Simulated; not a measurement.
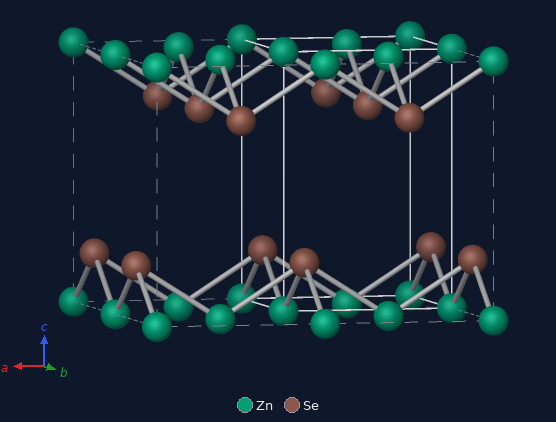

Shown here is a ball-and-stick view of the crystal, taken from a general direction. 2×2×1 cells are drawn; the solid outline is the conventional unit cell. Cell: a = 4.092 Å, b = 4.092 Å, c = 6.138 Å, α = 90.00°, β = 90.00°, γ = 90.00°.

Characterise what is shown.

The material is ZnSe. Its lattice is primitive tetragonal, its space group P4/nmm (No. 129). Content of the cell: 2 Zn, 2 Se (Z = 2). Each Zn atom is coordinated by four Se in a distorted tetrahedral arrangement at about 2.4 Å. Se is coordinated by four Zn at about 2.4 Å. The contacts within bonding distance build ZnSe layers parallel to (001).

It goes back to a structure listed in the Materials Project. The cell was then strained or its atoms displaced on purpose. It was set up as input for a calculation with the program.

Time and hardware: the PBEsol single point behind this (4 atoms in its input) was stopped at its time limit after 16 s of wall time on one thread (processor not recorded). The program was a development build.
